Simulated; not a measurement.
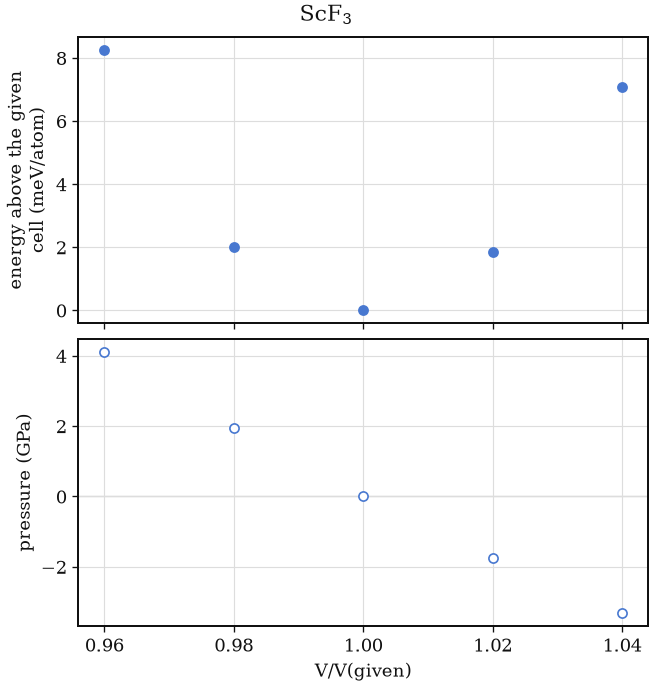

The figure shows the energy above the given cell and pressure against V/V(given) for ScF₃, space group R32 (No. 155).

Cell as given: a = 4.048 Å, b = 4.048 Å, c = 4.048 Å, α = 89.87°, β = 89.87°, γ = 89.87°; 4 atoms.

Computed with an electronic-structure code: plane-wave density functional theory, PAW datasets, Gaussian smearing 0.05 eV: equation of state, the given zero-pressure cell scaled in volume with shape and atoms relaxed (as far as symmetry leaves them free). Level: PBE with D3(BJ), no spin polarisation. The state reached is without moments.

exact exchange fraction 0; fraction rule fixed; exchange screening 0 1/Å; wave cutoff 420 eV; k mesh 6×6×6.

V(given) is 16.59 Å³/atom.

Give the values behind the plot as a table.

| V/V(given) | energy above the given cell (meV/atom) | pressure (GPa) |
| --- | --- | --- |
| 0.96 | 8.26 | 4.10 |
| 0.98 | 2.01 | 1.94 |
| 1.00 | 0.00 | 0.00 |
| 1.02 | 1.86 | −1.74 |
| 1.04 | 7.09 | −3.31 |

Cost: 5 of the runs behind this (inputs of 4 atoms) took 4.3 to 7.5 s of wall time each (median 4.7 s), on 4 threads of Arm Neoverse N1. The hosts were shared with other jobs. The program was a development build.
